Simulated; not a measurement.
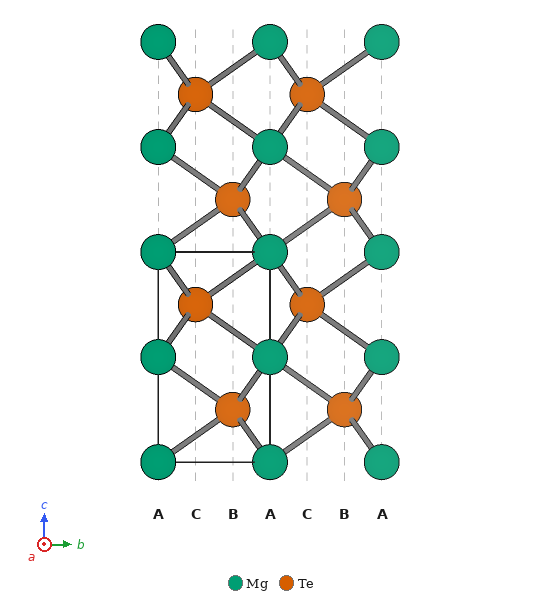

The picture looks along a close-packed row of the hexagonal mesh; c points upwards. The dashed lines mark the three columns A (0, 0), B (1/3, 2/3) and C (2/3, 1/3). The sequence starts with the first layer at or above the cell's origin.

System MgTe; source of the atomic positions: the input geometry of an electronic-structure calculation (not necessarily at equilibrium).

Give the sequence of layers in one repeat, with element and column.

Mg(A) – Te(B) – Mg(A) – Te(C) (four layers in 6.86 Å).

How are the Te layers alone stacked?

Te layers alone: BC, the hexagonal close-packed type.

Which positions between or in the Te layers do the other atoms fill?

Mg: two octahedral sites (per hexagonal cell).

The PBEsol single point behind this (16 atoms in its input) took 2.1 s on 4 threads of AMD EPYC 9R45 (Zen 5). The host was shared, so the time is rough. The program was a development build.
